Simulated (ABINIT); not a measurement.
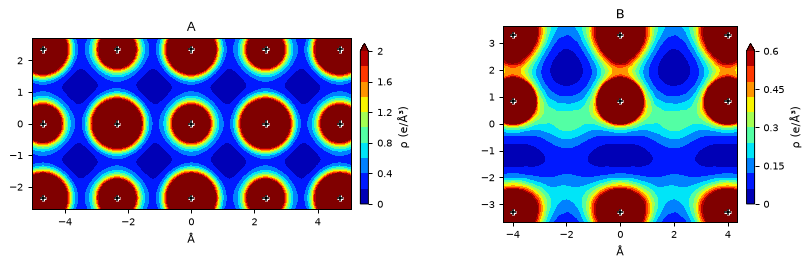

The valence pseudo-density of 2 systems, each on a plane through atoms (crosses mark nuclei in the plane).

Theory: Kohn-Sham DFT of a periodic cell, LDA, JTH PAW LDA v2.0 (ABINIT 10.8.3).

System 1: CdO, the (001) plane of the conventional cell. Space group Fm-3m; computed pressure about −6 GPa in this cell.

System 2: GaAs, the (100) plane of the conventional cell. Space group P6₃mc; a cell that goes back to a database of computed crystals (as listed there, or changed since), not necessarily the ambient phase; computed pressure about −2 GPa in this cell.

```
CELL_PARAMETERS angstrom
3.99359 0.00000 0.00000
-1.99680 3.45855 0.00000
0.00000 0.00000 6.58611
ATOMIC_POSITIONS crystal
As 0.66667 0.33333 0.87402
As 0.33333 0.66667 0.37402
Ga 0.66667 0.33333 0.49998
Ga 0.33333 0.66667 0.99998
```

Which map belongs to which system?

Answer. Panel A is system 1, CdO: the plane holds Cd and O. Cd–O (2.35 Å): ρ is about 0.35 e/Å³ halfway. Panel B is system 2, GaAs: the plane holds As and Ga. Ga–As (2.46 Å): ρ at the midpoint is about 0.48 e/Å³.

Of two timed runs behind this (LDA single point; inputs of 2 to 4 atoms), the shorter took 24 s of wall time and the longer 36 s, on one thread of Arm Neoverse V1 or Arm Neoverse V2. Launch command: `abinit run.abi > log 2>&1`. The hosts were shared, so the times are rough.
